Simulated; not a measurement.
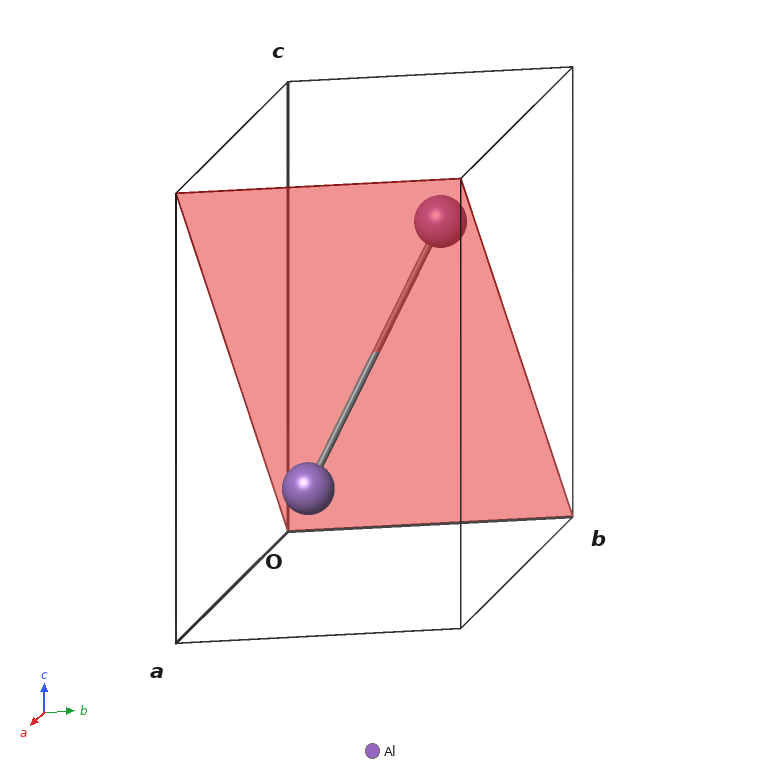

For Al, the input geometry of an electronic-structure calculation (not necessarily at equilibrium): every member of one family of equally spaced planes, hx + ky + lz = a whole number, that cuts the unit cell is shaded (one member passes through the origin O). The drawing is computed from the coordinates (standard cell, symmetry found to 0.002 Å).

a = 2.812 Å, b = 2.812 Å, c = 4.867 Å, α = 90.00°, β = 90.00°, γ = 120.00°.

### Which (hkl) family is drawn?

(1 0 −1), in four indices (1 0 −1 −1); the opposite sign names the same planes. The member next to the origin meets the axes a at 1, b never, c at −1.

### What is the spacing?

d = 2.178 Å.

### Which atoms of the cell lie in these planes (within 0.03 Å)?

No atom.

### The space group is P6₃/mmc (No. 194). How many reflections hkl are equivalent to this one (itself included), and does it occur?

12 reflections are equivalent in the Laue class 6/mmm. The space group allows the reflection.

Run time: the PBE+D3(BJ) single point behind this (18 atoms in its input) took 0.95 s of wall time on 4 threads (processor not recorded). The command was `dft run input.yaml --threads 4 --pin off --max-ram 5120MiB --backend cpu --events-out ev --progress --plain --runs-dir out`. The program was a development build.
